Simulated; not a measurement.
## Geometry relaxation, with input and output: Ta9N8 (part 2 of 3)

Continued. System: Ta9N8 (slab, 17 atoms in the cell). Method: DFT PBEsol, scalar-relativistic, plane waves, PAW, no spin polarisation; cutoff 420 eV, 12×6×1 k-mesh, Gaussian smearing of 0.1 eV. The structure derives from an entry of the Crystallography Open Database. It belongs to a series of runs on one base structure; here: (1 0 1) slab, atoms relaxed.

Geometry of the input (Å; fractional positions):
```
2.8895  0.0000  0.0000
-1.4447  6.3727  0.0000
0.0000  0.0000  24.2054
Ta 0.5771  0.1542  0.3098
N  0.7342  0.4684  0.3495
Ta 0.3656  0.7313  0.3574
N  0.9971  0.9941  0.3653
Ta 0.1542  0.3084  0.4049
N  0.3113  0.6226  0.4445
Ta 0.9427  0.8855  0.4525
N  0.5742  0.1483  0.4604
Ta 0.7313  0.4626  0.5000
N  0.8884  0.7768  0.5396
Ta 0.5198  0.0397  0.5475
N  0.1513  0.3025  0.5555
Ta 0.3084  0.6168  0.5951
N  0.4655  0.9310  0.6347
Ta 0.0969  0.1939  0.6426
N  0.7284  0.4567  0.6505
Ta 0.8855  0.7709  0.6902
```

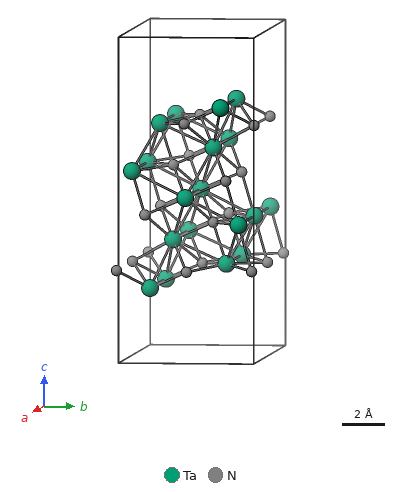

Figure 1. The geometry at step 7 of the log (ball-and-stick view of the 2 × 1 repeat of the cell, with the vacuum cut short, seen slightly off an axis).

What the program printed, continued
```
SCF iter   1: F=—  HF=-91296.750679 eV  |F-HF|=—  |Δ(HF+E_count)|=         —  Δρ=2.85e-3  dr2=6.69e-2  ethr=3.10e-4  p=0.000 e·Å  D=7.62e-7 V/Å  ΔV_dip=-0.00 eV  dr2_dipole=2.35e-9  V_vac-E_F(+/−)=4.26/4.26 eV  ⟨swp⟩=3.1  Hψ=6678  notcnv=0  defer=315
efield: sawtooth ramp at fractional position 0.9800 (handed on by an earlier solve), width 0.0400; the density the first Hamiltonian is built on has a dipole p = 0.000 e·Å; the dipole correction subtracts the counter field D = 7.62e-7 V/Å, which shifts the + side's vacuum level by -0.00 eV against the − side's; the planar-averaged density in the ramp window peaks in size at 5.6e-6 e/Å³
preconditioner: auto → LDOS  [metal: Δε(μ)=0.008 eV  Ē_g=8.527 eV  σ=0.100 eV  W_gap=0.05  n_scr=84 (ndim 8)  ℏωp=16.2 eV  f_vac=0.506  D(μ)=9.43/eV (n_scr^D=40)  β→1.0]
SCF iter   2: F=—  HF=-91296.743882 eV  |F-HF|=—  |Δ(HF+E_count)|=   6.80e-3  Δρ=1.44e-3  dr2=1.99e-2  ethr=4.26e-5  p=0.000 e·Å  D=4.52e-6 V/Å  ΔV_dip=-0.00 eV  dr2_dipole=2.39e-7  V_vac-E_F(+/−)=4.27/4.27 eV  ⟨swp⟩=3.2  Hψ=7844  notcnv=0  defer=310
SCF iter   3: F=—  HF=-91296.740927 eV  |F-HF|=—  |Δ(HF+E_count)|=   2.95e-3  Δρ=5.42e-4  dr2=2.42e-3  ethr=1.27e-5  p=0.000 e·Å  D=4.23e-7 V/Å  ΔV_dip=-0.00 eV  dr2_dipole=3.03e-8  V_vac-E_F(+/−)=4.27/4.27 eV  ⟨swp⟩=2.3  Hψ=5847  notcnv=0  defer=310
SCF iter   4: F=—  HF=-91296.740594 eV  |F-HF|=—  |Δ(HF+E_count)|=   3.33e-4  Δρ=1.32e-4  dr2=1.52e-4  ethr=1.54e-6  p=-0.000 e·Å  D=-1.79e-6 V/Å  ΔV_dip=0.00 eV  dr2_dipole=4.51e-10  V_vac-E_F(+/−)=4.27/4.27 eV  ⟨swp⟩=2.2  Hψ=5165  notcnv=0  defer=310
SCF iter   5: F=-91296.740562 eV  HF=-91296.740572 eV  |F-HF|=9.38e-6  |Δ(HF+E_count)|=   2.26e-5  Δρ=4.55e-5  dr2=1.64e-5  ethr=1.16e-8  p=0.000 e·Å  D=5.69e-7 V/Å  ΔV_dip=-0.00 eV  dr2_dipole=5.24e-9  V_vac-E_F(+/−)=4.27/4.27 eV  ⟨swp⟩=25.1  Hψ=46120  notcnv=0
SCF 5 converged in 5 iterations: F = -91296.740562 eV  dr2 = 1.64e-5
relax step   5: F+E_penalty+E_count = -91296.74056243 eV  Δ(F+E_penalty+E_count) = -3.506e-2 eV  max|allowed force component| = 1.380e-1 eV/Å  Δτ_max = 0.0300 Å  (5 SCF iters, dr2 threshold 1.82e-5 eV, accepted)
SCF iter   1: F=—  HF=-91296.745802 eV  |F-HF|=—  |Δ(HF+E_count)|=         —  Δρ=9.10e-4  dr2=4.57e-3  ethr=3.38e-5  p=0.000 e·Å  D=5.69e-7 V/Å  ΔV_dip=-0.00 eV  dr2_dipole=3.46e-9  V_vac-E_F(+/−)=4.27/4.27 eV  ⟨swp⟩=2.0  Hψ=6254  notcnv=0  defer=208
efield: sawtooth ramp at fractional position 0.9800 (handed on by an earlier solve), width 0.0400; the density the first Hamiltonian is built on has a dipole p = 0.000 e·Å; the dipole correction subtracts the counter field D = 5.69e-7 V/Å, which shifts the + side's vacuum level by -0.00 eV against the − side's; the planar-averaged density in the ramp window peaks in size at 6.2e-6 e/Å³
preconditioner: auto → LDOS  [metal: Δε(μ)=0.024 eV  Ē_g=8.524 eV  σ=0.100 eV  W_gap=0.13  n_scr=84 (ndim 8)  ℏωp=16.2 eV  f_vac=0.506  D(μ)=9.55/eV (n_scr^D=40)  β→1.0]
SCF iter   2: F=—  HF=-91296.745018 eV  |F-HF|=—  |Δ(HF+E_count)|=   7.84e-4  Δρ=3.83e-4  dr2=1.06e-3  ethr=2.91e-6  p=-0.000 e·Å  D=-1.55e-6 V/Å  ΔV_dip=0.00 eV  dr2_dipole=2.91e-10  V_vac-E_F(+/−)=4.27/4.27 eV  ⟨swp⟩=3.5  Hψ=8111  notcnv=0  defer=214
SCF iter   3: F=—  HF=-91296.744923 eV  |F-HF|=—  |Δ(HF+E_count)|=   9.47e-5  Δρ=1.16e-4  dr2=1.17e-4  ethr=6.74e-7  p=0.000 e·Å  D=1.54e-6 V/Å  ΔV_dip=-0.00 eV  dr2_dipole=3.50e-9  V_vac-E_F(+/−)=4.28/4.28 eV  ⟨swp⟩=2.0  Hψ=5680  notcnv=0  defer=214
SCF iter   4: F=—  HF=-91296.744903 eV  |F-HF|=—  |Δ(HF+E_count)|=   2.00e-5  Δρ=3.77e-5  dr2=1.07e-5  ethr=7.44e-8  p=-0.000 e·Å  D=-1.50e-6 V/Å  ΔV_dip=0.00 eV  dr2_dipole=4.53e-10  V_vac-E_F(+/−)=4.28/4.28 eV  ⟨swp⟩=2.7  Hψ=6120  notcnv=0  defer=214
SCF iter   5: F=-91296.744902 eV  HF=-91296.744902 eV  |F-HF|=5.14e-7  |Δ(HF+E_count)|=   1.27e-6  Δρ=8.94e-6  dr2=9.52e-7  ethr=2.03e-9  p=0.000 e·Å  D=1.11e-7 V/Å  ΔV_dip=-0.00 eV  dr2_dipole=3.96e-10  V_vac-E_F(+/−)=4.28/4.28 eV  ⟨swp⟩=23.8  Hψ=40279  notcnv=0
SCF 6 converged in 5 iterations: F = -91296.744902 eV  dr2 = 9.52e-7
relax step   6: F+E_penalty+E_count = -91296.74490167 eV  Δ(F+E_penalty+E_count) = -4.339e-3 eV  max|allowed force component| = 4.445e-2 eV/Å  Δτ_max = 0.0098 Å  (5 SCF iters, dr2 threshold 3.18e-6 eV, accepted)
SCF iter   1: F=—  HF=-91296.745573 eV  |F-HF|=—  |Δ(HF+E_count)|=         —  Δρ=4.86e-4  dr2=1.46e-3  ethr=1.30e-5  p=0.000 e·Å  D=1.11e-7 V/Å  ΔV_dip=-0.00 eV  dr2_dipole=1.33e-9  V_vac-E_F(+/−)=4.27/4.27 eV  ⟨swp⟩=2.0  Hψ=6098  notcnv=0  defer=16
efield: sawtooth ramp at fractional position 0.9800 (handed on by an earlier solve), width 0.0400; the density the first Hamiltonian is built on has a dipole p = 0.000 e·Å; the dipole correction subtracts the counter field D = 1.11e-7 V/Å, which shifts the + side's vacuum level by -0.00 eV against the − side's; the planar-averaged density in the ramp window peaks in size at 6.2e-6 e/Å³
preconditioner: auto → LDOS  [metal: Δε(μ)=0.029 eV  Ē_g=8.522 eV  σ=0.100 eV  W_gap=0.16  n_scr=84 (ndim 8)  ℏωp=16.2 eV  f_vac=0.506  D(μ)=9.54/eV (n_scr^D=40)  β→1.0]
SCF iter   2: F=—  HF=-91296.745283 eV  |F-HF|=—  |Δ(HF+E_count)|=   2.90e-4  Δρ=2.32e-4  dr2=3.87e-4  ethr=9.28e-7  p=-0.000 e·Å  D=-4.73e-7 V/Å  ΔV_dip=0.00 eV  dr2_dipole=1.37e-11  V_vac-E_F(+/−)=4.27/4.27 eV  ⟨swp⟩=3.3  Hψ=7280  notcnv=0  defer=18
SCF iter   3: F=—  HF=-91296.745198 eV  |F-HF|=—  |Δ(HF+E_count)|=   8.46e-5  Δρ=4.47e-5  dr2=2.52e-5  ethr=2.46e-7  p=-0.000 e·Å  D=-5.94e-7 V/Å  ΔV_dip=0.00 eV  dr2_dipole=2.60e-11  V_vac-E_F(+/−)=4.27/4.27 eV  ⟨swp⟩=2.2  Hψ=5642  notcnv=0  defer=18
SCF iter   4: F=—  HF=-91296.745302 eV  |F-HF|=—  |Δ(HF+E_count)|=   1.04e-4  Δρ=1.33e-5  dr2=1.74e-6  ethr=1.60e-8  p=0.000 e·Å  D=2.76e-7 V/Å  ΔV_dip=-0.00 eV  dr2_dipole=3.34e-10  V_vac-E_F(+/−)=4.27/4.27 eV  ⟨swp⟩=3.3  Hψ=7299  notcnv=0  defer=18
SCF iter   5: F=—  HF=-91296.745302 eV  |F-HF|=—  |Δ(HF+E_count)|=   2.22e-7  Δρ=4.32e-6  dr2=1.92e-7  ethr=1.11e-9  p=-0.000 e·Å  D=-2.75e-7 V/Å  ΔV_dip=0.00 eV  dr2_dipole=2.03e-11  V_vac-E_F(+/−)=4.27/4.27 eV  ⟨swp⟩=2.7  Hψ=6534  notcnv=0  defer=18
SCF iter   6: F=-91296.745302 eV  HF=-91296.745302 eV  |F-HF|=1.77e-8  |Δ(HF+E_count)|=   8.61e-8  Δρ=2.15e-6  dr2=4.25e-8  ethr=6.37e-11  p=0.000 e·Å  D=7.72e-8 V/Å  ΔV_dip=-0.00 eV  dr2_dipole=5.47e-11  V_vac-E_F(+/−)=4.27/4.27 eV  ⟨swp⟩=20.9  Hψ=34107  notcnv=0
SCF 7 converged in 6 iterations: F = -91296.745302 eV  dr2 = 4.25e-8
relax step   7: F+E_penalty+E_count = -91296.74530208 eV  Δ(F+E_penalty+E_count) = -4.004e-4 eV  max|allowed force component| = 3.706e-2 eV/Å  Δτ_max = 0.0102 Å  (6 SCF iters, accepted)
SCF iter   1: F=—  HF=-91296.745438 eV  |F-HF|=—  |Δ(HF+E_count)|=         —  Δρ=2.15e-4  dr2=2.48e-4  ethr=1.47e-6  p=0.000 e·Å  D=7.72e-8 V/Å  ΔV_dip=-0.00 eV  dr2_dipole=1.27e-13  V_vac-E_F(+/−)=4.27/4.27 eV  ⟨swp⟩=2.0  Hψ=6090  notcnv=0
efield: sawtooth ramp at fractional position 0.9800 (handed on by an earlier solve), width 0.0400; the density the first Hamiltonian is built on has a dipole p = 0.000 e·Å; the dipole correction subtracts the counter field D = 7.72e-8 V/Å, which shifts the + side's vacuum level by -0.00 eV against the − side's; the planar-averaged density in the ramp window peaks in size at 6.0e-6 e/Å³
preconditioner: auto → LDOS  [metal: Δε(μ)=0.027 eV  Ē_g=8.524 eV  σ=0.100 eV  W_gap=0.15  n_scr=84 (ndim 8)  ℏωp=16.2 eV  f_vac=0.506  D(μ)=9.53/eV (n_scr^D=40)  β→1.0]
SCF iter   2: F=—  HF=-91296.745387 eV  |F-HF|=—  |Δ(HF+E_count)|=   5.11e-5  Δρ=9.98e-5  dr2=8.59e-5  ethr=1.58e-7  p=-0.000 e·Å  D=-1.01e-6 V/Å  ΔV_dip=0.00 eV  dr2_dipole=3.65e-10  V_vac-E_F(+/−)=4.27/4.27 eV  ⟨swp⟩=3.6  Hψ=7725  notcnv=0
SCF iter   3: F=—  HF=-91296.745478 eV  |F-HF|=—  |Δ(HF+E_count)|=   9.11e-5  Δρ=1.96e-5  dr2=3.63e-6  ethr=5.47e-8  p=0.000 e·Å  D=7.11e-7 V/Å  ΔV_dip=-0.00 eV  dr2_dipole=6.39e-10  V_vac-E_F(+/−)=4.27/4.27 eV  ⟨swp⟩=2.1  Hψ=5427  notcnv=0
SCF iter   4: F=—  HF=-91296.745478 eV  |F-HF|=—  |Δ(HF+E_count)|=   1.93e-7  Δρ=6.41e-6  dr2=5.63e-7  ethr=2.31e-9  p=-0.000 e·Å  D=-3.47e-7 V/Å  ΔV_dip=0.00 eV  dr2_dipole=2.16e-10  V_vac-E_F(+/−)=4.27/4.27 eV  ⟨swp⟩=3.0  Hψ=6613  notcnv=0
SCF iter   5: F=-91296.745478 eV  HF=-91296.745478 eV  |F-HF|=1.79e-8  |Δ(HF+E_count)|=   4.28e-8  Δρ=1.93e-6  dr2=5.04e-8  ethr=6.37e-11  p=0.000 e·Å  D=8.20e-8 V/Å  ΔV_dip=-0.00 eV  dr2_dipole=3.14e-12  V_vac-E_F(+/−)=4.27/4.27 eV  ⟨swp⟩=19.8  Hψ=34327  notcnv=0
SCF 8 converged in 5 iterations: F = -91296.745478 eV  dr2 = 5.04e-8
relax step   8: F+E_penalty+E_count = -91296.74547796 eV  Δ(F+E_penalty+E_count) = -1.759e-4 eV  max|allowed force component| = 1.360e-2 eV/Å  Δτ_max = 0.0038 Å  (5 SCF iters, accepted)
```

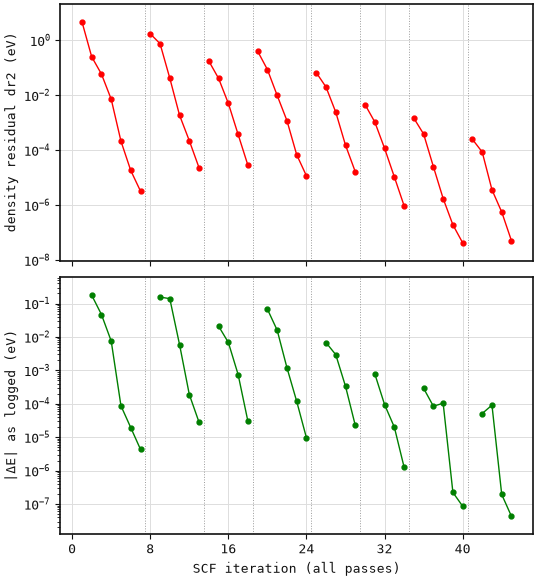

Figure 2. Convergence of the self-consistent field: density residual dr2 and size of the energy change against the SCF iteration. The dotted lines part the SCF passes of the relaxation: geometry steps, rejected trials and re-solves on a re-selected basis. The 8 passes take 5 to 7 iterations each, 45 in all.

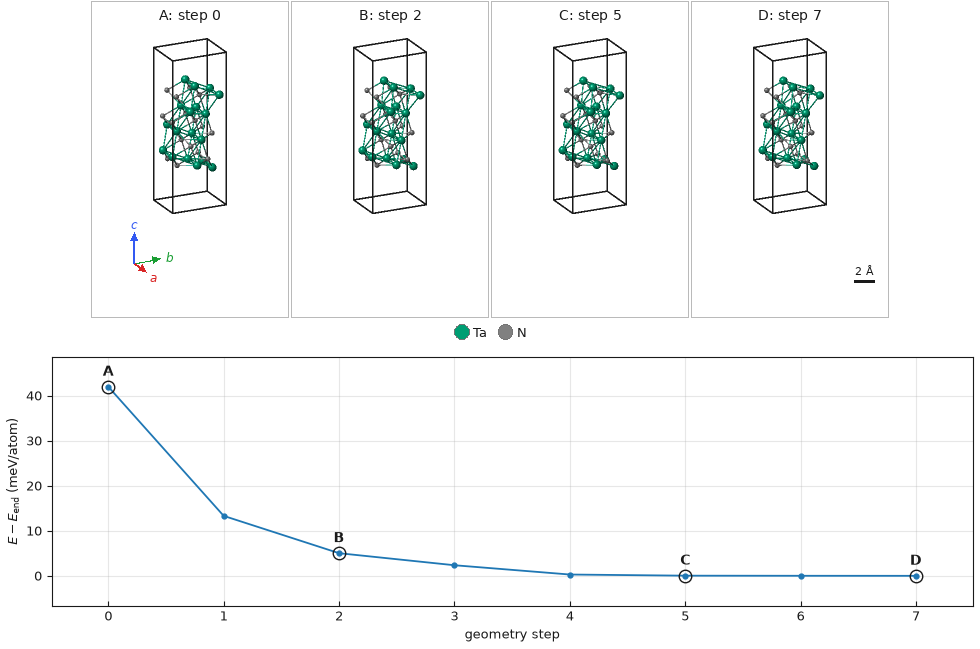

Figure 3. Frames of the relaxation (ball-and-stick view of the 2 × 1 repeat of the cell, with the vacuum cut short (origin shifted), seen slightly off an axis) above the curves, on which the letters mark them (the first geometry is step 0 here and step 1 in the log).

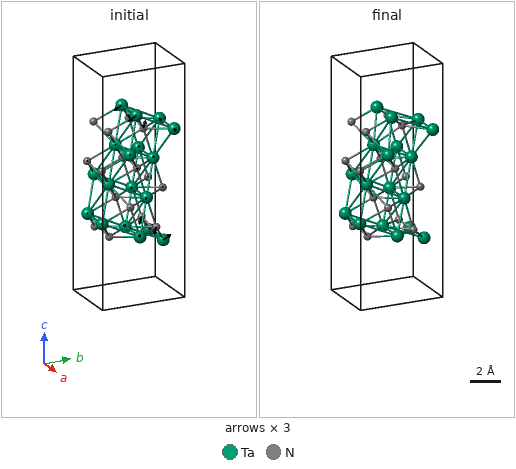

Figure 4. Before (left) and after (right) the relaxation, at one scale (ball-and-stick view of the 2 × 1 repeat of the cell, with the vacuum cut short (origin shifted), seen slightly off an axis). The black arrows give the displacements, magnified 3 times. The largest moves, 0.23 Å, are those of Ta1 and Ta17. By element the largest moves are Ta 0.23 Å, N 0.21 Å. The cell stays as it was. Distances before and after: Ta15–Ta17 2.930 → 3.144 Å, N16–Ta17 2.220 → 2.009 Å, Ta13–Ta17 2.889 → 2.730 Å, N4–Ta5 2.220 → 2.346 Å. Among the angles that change: Ta15–N14–Ta17 135.9° → 153.2°, Ta15–N14–Ta17 82.6° → 91.5°, Ta15–N14–Ta17 82.6° → 91.5°. The energy falls by 42.0 meV per atom in 7 geometry steps. The largest force component goes from 1.4 to 0.014 eV/Å. (Atoms are counted from 1 in the order of the input.)

```
WARN: The output density's exchange-correlation potential varies sharply where the density is thin. Do not read a vacuum level from v_tot or v_xc, or from such a field of the output density. On a cell that repeats whose density bears no net charge and no dipole along the vacuum's axis use v_es (v_loc + v_h of the components); under efield.dipole_correction with no amplitude use v_es + v_field, which holds any external_charges[].barrier, or the levels of the report's work_function block, which leave it out; under a non-zero efield.amplitude the vacuum is tilted and has no level; on a cell that repeats and bears such a dipole with no correction it is tilted too, and efield.dipole_correction with no amplitude gives each side of its ramp a level where efield: is served; in a cell that repeats whose density bears a net charge (total_charge, or a fill off its count) it is curved and has none; of a slab under crystal.periodic whose density bears no net charge use v_es, which has a level on each side, short of where the two are joined; of another it falls or rises all the way out and has none; of a slab beside external_charges read slab_vacuum_level instead, which it has where they leave it neutral. The grid or the basis barely resolves most such structure, and the values can differ between equally converged runs; as a rule a tighter scf.convergence.dr2_threshold does not remove it. Where the density itself ripples (under the LDA too) a higher basis.ecutwfc lessens it. The files hold the spikes' plane waves up to the density's cutoff. Files: v_tot_of_output_density and the like, and their columns of v_z.tsv (output.write_potential); v_xc_of_output_density and the like, and their columns of v_comp_z.tsv (output.write_potential_components). Measured: with its Gaussian average of σ = 0.25 Å subtracted twice, the exchange-correlation potential is over 0.1 eV at 1210 of the grid points where the equally averaged density (valence and model cores) is under 1e-3 e/Å³, and 0.568 eV at the most among them, at an averaged density of 9.9e-8 e/Å³. The input density's (outcome.potential() and, of a run that writes arrays, v_tot and v_xc) is over 0.1 eV, so measured, at 18 points of its own thin density, 0.244 eV at the most. See output.write_potential in the manual, Limitations
SCF converged after 5 iterations
Free energy (F): -91296.745478 eV
Harris-Foulkes:  -91296.745478 eV  (|F-HF|=1.79e-8)
Internal energy: -91296.697833 eV  (E = F + TS)
E sigma→0 (E₀):  -91296.721656 eV
Entropy (-TS):   -0.047645 eV (-2.803 meV/atom)
Fermi energy:    6.265035 eV
Dipole field:    D = -0.000002 V/Å  (p = -0.000004 e·Å, saw-weighted, corrected)
Work function:   Φ+ = 4.2747 eV   Φ− = 4.2746 eV
Levels:          The Fermi level and band energies are counted from a zero that moves with the ramp; work functions are not
--- Per-component energies (eV) ---
  E_band       = -2686.634422
  E_kinetic    = 4359.710909
  E_local      = -175282.435943  (includes V_loc(G=0)·N_el)
  E_nonlocal   = 525.277236
  E_hartree    = 85677.847361
  E_xc         = -2434.166930
  E_vxc        = -2449.153773  (∫ρ·V_xc dr)
  E_paw        = -75436.687437  (= ΣΔE_a)
  E_vpaw       = -1195.804308  (= ΣTr[D̂ρ^β])
  E_aug_tail   = 0.001822  (compensation charges beyond the density's cutoff)
  E_efield     = 0.000000  (sawtooth field / dipole correction)
  E_vefield    = -0.000000  (∫n·V_field dr)
  E_ewald      = 71291.607540
  E_core_change = 2.147609  (= ΣΔE_core)
  E_smearing   = -0.047645  (= −TS)
  E_closure    = -0.000000  (closes the sum)
  Σ components = -91296.745478   (vs F -91296.745478, Δ=0.00e0)
--- Forces (eV/Å), atoms counted from 1 ---
  atom   1  Ta    -0.00004348     0.00218922    -0.00134106
  atom   2  N     -0.00013828    -0.00175828     0.00358063
  atom   3  Ta     0.00017799    -0.00600182    -0.00431667
  atom   4  N     -0.00002641     0.00113184    -0.00107504
  atom   5  Ta     0.00021215     0.01360485    -0.00508322
  atom   6  N     -0.00004132     0.00364696     0.00101579
  atom   7  Ta    -0.00021100    -0.00955535     0.00036090
  atom   8  N     -0.00006655    -0.00639065     0.00127624
  atom   9  Ta    -0.00000373     0.00000356    -0.00000138
  atom  10  N      0.00006819     0.00638876    -0.00127857
  atom  11  Ta     0.00020758     0.00954512    -0.00035527
  atom  12  N      0.00004204    -0.00364676    -0.00101247
  atom  13  Ta    -0.00020485    -0.01359506     0.00509223
  atom  14  N      0.00002411    -0.00113774     0.00107671
  atom  15  Ta    -0.00016907     0.00600038     0.00431633
  atom  16  N      0.00013252     0.00175545    -0.00358749
  atom  17  Ta     0.00003943    -0.00218147     0.00133476
  max |Σ_I F_I| component: 2.42e-6 eV/Å
--- Band table (eV; the first three rows and the last of 38) ---
  k-point 0: bands = ["-62.1690", "-62.1681", "-62.0399", "-62.0351", "-62.0175", "-61.9519", "-61.9275", "-61.8669", "-61.8611", "-29.2536", "-29.2333", "-29.2280", "-29.1534", "-29.0848", "-29.0638", "-28.9456", "-28.7561", "-28.7232", "-28.7052", "-28.6489", "-28.5024", "-28.4849", "-28.4055", "-28.3929", "-28.3625", "-28.3508", "-28.3119", "-28.2466", "-28.1969", "-28.1962", "-28.1855", "-28.1767", "-28.1050", "-28.0275", "-27.9839", "-27.9666", "-11.1171", "-10.4168", "-9.8082", "-9.4435", "-9.3015", "-9.2388", "-8.9273", "-8.7809", "-2.6793", "-1.7055", "-1.4609", "-1.2688", "-1.1635", "-1.0559", "-0.2644", "0.4107", "0.5151", "0.7849", "1.0606", "1.2494", "1.3543", "1.4296", "1.5072", "1.5968", "1.7247", "1.7430", "1.7761", "2.1566", "2.1971", "2.3763", "2.4953", "3.0859", "3.4172", "3.5796", "3.7120", "3.7207", "3.9786", "4.3477", "5.0147", "5.5082", "5.8347", "6.0513", "6.1803", "6.2512", "6.6420", "6.9501", "7.0209", "7.0862", "7.2991", "7.4317", "7.8637", "7.8749", "7.9773", "8.3444", "8.5325", "8.5746", "8.6554", "9.4495", "9.4558", "9.4888"]
```

Timing: the PBEsol relaxation behind this (17 atoms in its input) took 12 min on 2 threads of Intel Xeon Platinum 8259CL (Skylake/Cascade Lake), with a peak memory of 1.6 GiB. The command was `dft run input.yaml --threads 2 --pin off --max-ram 5120MiB --backend cpu --events-out ev --progress --plain --runs-dir out`. The host was shared, so the time is rough. The program was a development build.
